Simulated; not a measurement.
## SnO2: a changed input and its effect

System: SnO2 (P4₂/mnm, 6 atoms in the cell).
Method of run 1: DFT, r2SCAN, plane waves, PAW, no spin polarisation.

The structure derives from an entry of the Crystallography Open Database. Text and figures count atoms from 1; the logs count them from 0 in places.

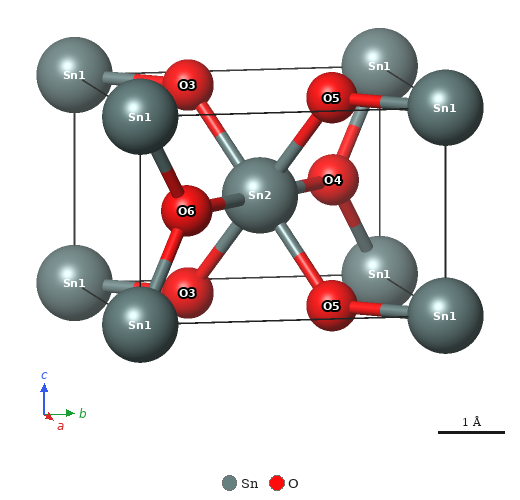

**Figure 1.** The structure (ball-and-stick view of the cell of the calculation, seen slightly off an axis; atoms are numbered from 1 in the order of the input). Near neighbours in the crystal (not all of them lie inside the picture): Sn has 6 O at 2.06 to 2.07 Å; O has 3 Sn at 2.06 to 2.07 Å.

## The input, run 1
```yaml
crystal:
  lattice:
    - [4.7599425472, 0.0, 0.0]
    - [0.0, 4.7599425472, 0.0]
    - [0.0, 0.0, 3.2008135226]
  atoms:
    - { symbol: Sn, position: [0.0, 0.0, 0.0] }
    - { symbol: Sn, position: [0.5, 0.5, 0.5] }
    - { symbol: O, position: [0.3059109373, 0.3059109373, 0.0] }
    - { symbol: O, position: [0.1940890627, 0.8059109373, 0.5] }
    - { symbol: O, position: [0.6940890627, 0.6940890627, 0.0] }
    - { symbol: O, position: [0.8059109373, 0.1940890627, 0.5] }
basis:
  ecutwfc: 500
kpoints:
  mp_grid: { grid: [6, 6, 8] }
hamiltonian:
  xc: r2scan
scf:
  occupations: { method: gaussian, width: 0.02 }
  eigensolver: { kind: davidson }
output:
  forces: true
  eigenvalues: true
  stress: true
```

Command:
```bash
dft run input.yaml --threads 2 --pin off --max-ram 5120MiB --backend cpu --events-out ev --progress --plain --runs-dir out
```

Hardware: 2 threads of Arm Neoverse V1, 24 GiB of memory available, shared host.

## Output, shortened to warnings, some set-up lines, iterations and results (run 1)
```
Basis set: ecut = 500 eV, 1867 PW (Γ), exchange–correlation on 144×144×96 points (64 copies of the dense FFT grid, shifted against one another)
Symmetry: 16 space group operations
k-points: 50 of 288
Initial density: superposition of atomic densities (neutral atoms: chi_scale 0, normalization atom), corrected by the library's trained network
[...]
SCF iter   1: F=—  HF=-14352.323340 eV  |F-HF|=—  |Δ(HF+E_count)|=         —  Δρ=1.03e-2  dr2=5.65e-2  dr2_τ=2.69e-1  ethr=1.77e-3  ⟨swp⟩=7.0  Hψ=7453  notcnv=0
SCF iter   2: F=—  HF=-14352.428678 eV  |F-HF|=—  |Δ(HF+E_count)|=   1.05e-1  Δρ=6.04e-3  dr2=1.49e-2  dr2_τ=9.90e-4  ethr=1.09e-4  ⟨swp⟩=5.1  Hψ=4544  notcnv=0  defer=109
SCF iter   3: F=—  HF=-14352.427854 eV  |F-HF|=—  |Δ(HF+E_count)|=   8.24e-4  Δρ=8.20e-4  dr2=3.44e-4  dr2_τ=6.96e-5  ethr=7.85e-7  ⟨swp⟩=4.2  Hψ=7242  notcnv=0  defer=1
SCF iter   4: F=—  HF=-14352.427947 eV  |F-HF|=—  |Δ(HF+E_count)|=   9.37e-5  Δρ=1.66e-4  dr2=1.71e-5  dr2_τ=1.11e-6  ethr=6.62e-7  ⟨swp⟩=3.0  Hψ=3004  notcnv=0
SCF iter   5: F=—  HF=-14352.427959 eV  |F-HF|=—  |Δ(HF+E_count)|=   1.14e-5  Δρ=7.24e-5  dr2=2.93e-6  dr2_τ=2.49e-7  ethr=3.28e-8  ⟨swp⟩=4.0  Hψ=4558  notcnv=0
SCF iter   6: F=—  HF=-14352.427958 eV  |F-HF|=—  |Δ(HF+E_count)|=   9.94e-7  Δρ=1.95e-5  dr2=1.74e-7  dr2_τ=8.29e-9  ethr=5.64e-9  ⟨swp⟩=3.4  Hψ=3985  notcnv=0
SCF iter   7: F=-14352.427958 eV  HF=-14352.427958 eV  |F-HF|=4.73e-9  |Δ(HF+E_count)|=   7.92e-8  Δρ=8.39e-6  dr2=3.37e-8  dr2_τ=3.17e-9  ethr=3.36e-10  ⟨swp⟩=3.2  Hψ=3527  …
SCF 1 converged in 7 iterations: F = -14352.427958 eV  dr2 = 3.37e-8
  Residual-converged pass: ⟨swp⟩=4.0  Hψ=3927  notcnv=0  max |occ|·‖R‖ = 6.6e-6 eV (tolerance 6.7e-6 eV)  dr2=3.34e-8  dr2_τ=3.07e-9  dr2_onsite=7.30e-9  max |Δocc| = 0.0e0
SCF converged after 7 iterations
Free energy (F): -14352.427958 eV
Harris-Foulkes:  -14352.427958 eV  (|F-HF|=4.73e-9)
Internal energy: -14352.427958 eV  (E = F + TS)
E sigma→0 (E₀):  -14352.427958 eV
Fermi energy:    9.764681 eV
--- Per-component energies (eV) ---
  E_band       = -164.946108
  E_kinetic    = 1085.741565
  E_local      = -2885.538934  (includes V_loc(G=0)·N_el)
  E_nonlocal   = 131.539287
  E_hartree    = 1502.077746
  E_xc         = -1035.811456
  E_vxc        = -622.679649  (∫ρ·V_xc dr)
  E_paw        = -8986.291708  (= ΣΔE_a)
  E_vpaw       = -917.473925  (= ΣTr[D̂ρ^β])
  E_aug_tail   = 0.003909  (compensation charges beyond the density's cutoff)
  E_vtau       = 39.296963  (kinetic-family band-sum trace: ∫τ·v_τ [+ j·A + Jᵃ·Aᵃ] dr)
  E_ewald      = -4165.491244
  E_core_change = 1.342876  (= ΣΔE_core)
  E_smearing   = -0.000000  (= −TS)
  E_closure    = -0.000000  (closes the sum)
  Σ components = -14352.427958   (vs F -14352.427958, Δ=0.00e0)
--- Forces (eV/Å), atoms counted from 1 ---
  atom   1  Sn     0.00000000    -0.00000000     0.00000000
  atom   2  Sn     0.00000000    -0.00000000    -0.00000000
  atom   3  O     -0.00001765    -0.00001765     0.00000000
  atom   4  O      0.00001765    -0.00001765    -0.00000000
  atom   5  O      0.00001765     0.00001765    -0.00000000
  atom   6  O     -0.00001765     0.00001765     0.00000000
  max |Σ_I F_I| component: 1.18e-29 eV/Å
--- Stress (GPa, compression-positive) ---
       -0.002497       0.000000       0.000000
        0.000000      -0.002497       0.000000
        0.000000       0.000000      -0.006390
  P = ⅓ Tr σ = -0.0038 GPa (-0.038 kbar)
```

The input of run 2 differs as follows (lines with − go, lines with + come):
```diff
-    - [4.7599425472, 0.0, 0.0]
-    - [0.0, 4.7599425472, 0.0]
-    - [0.0, 0.0, 3.2008135226]
+    - [4.6423384071, 0.0, 0.0]
+    - [0.0, 4.6423384071, 0.0]
+    - [0.0, 0.0, 3.1631374008]
-    - { symbol: O, position: [0.3059109373, 0.3059109373, 0.0] }
-    - { symbol: O, position: [0.1940890627, 0.8059109373, 0.5] }
-    - { symbol: O, position: [0.6940890627, 0.6940890627, 0.0] }
-    - { symbol: O, position: [0.8059109373, 0.1940890627, 0.5] }
+    - { symbol: O, position: [0.305120743, 0.305120743, 0.0] }
+    - { symbol: O, position: [0.194879257, 0.805120743, 0.5] }
+    - { symbol: O, position: [0.694879257, 0.694879257, 0.0] }
+    - { symbol: O, position: [0.805120743, 0.194879257, 0.5] }
+  dispersion: d4
-  eigensolver: { kind: davidson }
```

How does run 2 compare with run 1?

The total energies belong to different models, so their difference says nothing on which is more stable or more accurate. The gap on the mesh goes from 1.77 to 2.48 eV. The pressure goes from 0.00 to 13.28 GPa. The volume per atom goes from 12.09 to 11.36 Å³. The number of SCF iterations is the same. The plane waves at Γ go from 1867 to 1743.

## Output, shortened to warnings, some set-up lines, iterations and results (run 2)
```
Basis set: ecut = 500 eV, 1743 PW (Γ), exchange–correlation on 144×144×96 points (64 copies of the dense FFT grid, shifted against one another)
Symmetry: 16 space group operations
k-points: 50 of 288
Initial density: superposition of atomic densities (neutral atoms: chi_scale 0, normalization atom), corrected by the library's trained network
[...]
SCF iter   1: F=—  HF=-14352.752106 eV  |F-HF|=—  |Δ(HF+E_count)|=         —  Δρ=1.04e-2  dr2=5.07e-2  dr2_τ=3.20e-1  ethr=1.77e-3  ⟨swp⟩=6.4  Hψ=7094  notcnv=0
SCF iter   2: F=—  HF=-14352.874269 eV  |F-HF|=—  |Δ(HF+E_count)|=   1.22e-1  Δρ=6.25e-3  dr2=1.47e-2  dr2_τ=8.84e-4  ethr=9.75e-5  ⟨swp⟩=3.0  Hψ=3136  notcnv=0  defer=90
SCF iter   3: F=—  HF=-14352.873558 eV  |F-HF|=—  |Δ(HF+E_count)|=   7.11e-4  Δρ=6.04e-4  dr2=1.44e-4  dr2_τ=5.36e-5  ethr=2.82e-5  ⟨swp⟩=3.0  Hψ=2382  notcnv=0  defer=40
SCF iter   4: F=—  HF=-14352.873667 eV  |F-HF|=—  |Δ(HF+E_count)|=   1.09e-4  Δρ=1.51e-4  dr2=1.45e-5  dr2_τ=9.90e-7  ethr=2.76e-7  ⟨swp⟩=2.9  Hψ=2862  notcnv=0  defer=40
SCF iter   5: F=—  HF=-14352.873671 eV  |F-HF|=—  |Δ(HF+E_count)|=   4.37e-6  Δρ=6.10e-5  dr2=2.22e-6  dr2_τ=2.03e-7  ethr=2.79e-8  ⟨swp⟩=2.0  Hψ=2616  notcnv=0  defer=40
SCF iter   6: F=—  HF=-14352.873671 eV  |F-HF|=—  |Δ(HF+E_count)|=   4.30e-7  Δρ=1.54e-5  dr2=1.29e-7  dr2_τ=1.30e-8  ethr=4.27e-9  ⟨swp⟩=3.0  Hψ=2810  notcnv=0  defer=40
SCF iter   7: F=-14352.873671 eV  HF=-14352.873671 eV  |F-HF|=4.79e-9  |Δ(HF+E_count)|=   1.07e-8  Δρ=4.09e-6  dr2=1.19e-8  dr2_τ=7.48e-10  ethr=1.92e-10  ⟨swp⟩=9.2  Hψ=6510  …
SCF 1 converged in 7 iterations: F = -14352.873671 eV  dr2 = 1.19e-8
SCF converged after 7 iterations
Free energy (F): -14352.873671 eV
Harris-Foulkes:  -14352.873671 eV  (|F-HF|=4.79e-9)
Internal energy: -14352.873671 eV  (E = F + TS)
E sigma→0 (E₀):  -14352.873671 eV
Fermi energy:    11.066106 eV
--- Per-component energies (eV) ---
  E_band       = -116.151026
  E_kinetic    = 1094.609726
  E_local      = -2754.133086  (includes V_loc(G=0)·N_el)
  E_nonlocal   = 132.839478
  E_hartree    = 1458.730401
  E_xc         = -1038.096282
  E_vxc        = -625.661430  (∫ρ·V_xc dr)
  E_paw        = -8988.586374  (= ΣΔE_a)
  E_vpaw       = -920.508162  (= ΣTr[D̂ρ^β])
  E_aug_tail   = 0.003956  (compensation charges beyond the density's cutoff)
  E_vtau       = 39.234406  (kinetic-family band-sum trace: ∫τ·v_τ [+ j·A + Jᵃ·Aᵃ] dr)
  E_ewald      = -4258.951009
  E_disp       = -0.633358  (pairwise vdW)
  E_core_change = 1.342876  (= ΣΔE_core)
  E_smearing   = -0.000000  (= −TS)
  E_closure    = 0.000000  (closes the sum)
  Σ components = -14352.873671   (vs F -14352.873671, Δ=0.00e0)
--- Forces (eV/Å), atoms counted from 1 ---
  atom   1  Sn     0.00000000    -0.00000000     0.00000000
  atom   2  Sn     0.00000000     0.00000000     0.00000000
  atom   3  O      0.00137857     0.00137857     0.00000000
  atom   4  O     -0.00137857     0.00137857     0.00000000
  atom   5  O     -0.00137857    -0.00137857     0.00000000
  atom   6  O      0.00137857    -0.00137857     0.00000000
  max |Σ_I F_I| component: 0.00e0 eV/Å
--- Stress (GPa, compression-positive) ---
       13.290865       0.000000       0.000000
        0.000000      13.290865       0.000000
        0.000000       0.000000      13.265223
  P = ⅓ Tr σ = 13.2823 GPa (132.823 kbar)
```

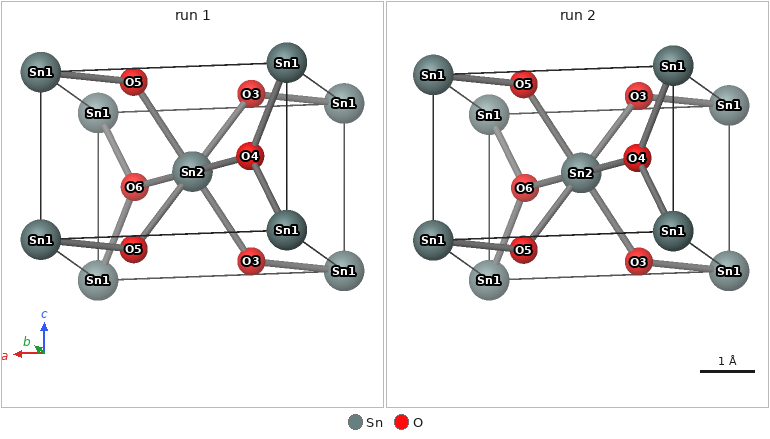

**Figure 2.** The two input geometries at one scale (ball-and-stick view of the cell of the calculation, seen at an oblique angle). The largest moves relative to the cell, 0.005 Å, are those of O3, O4, O5 and O6. Sn stays in place. (The mean shift of all atoms is removed.) The volume changes by −6.0 %, with a = b 4.760 → 4.642 Å (−2.5 %), c 3.201 → 3.163 Å (−1.2 %). Among the contacts that change: Sn1–O3 2.059 → 2.003 Å, Sn1–O4 2.066 → 2.034 Å.

## The two runs side by side

```csv
quantity,run 1,run 2
outcome,converged,converged
free energy per atom (eV),−2392.0713,−2392.1456
gap on the mesh (eV),1.77,2.48
pressure (GPa),0.00,13.28
volume per atom (Å³),12.09,11.36
largest force (eV/Å),0.000,0.002
SCF iterations,7,7
irreducible k-points,50,50
plane waves at Γ,1867,1743
wall time (shared host),11 s,8.6 s
```

For run 2: The cell is under a pressure of 13.3 GPa at this level, so it is not at its volume of zero pressure.
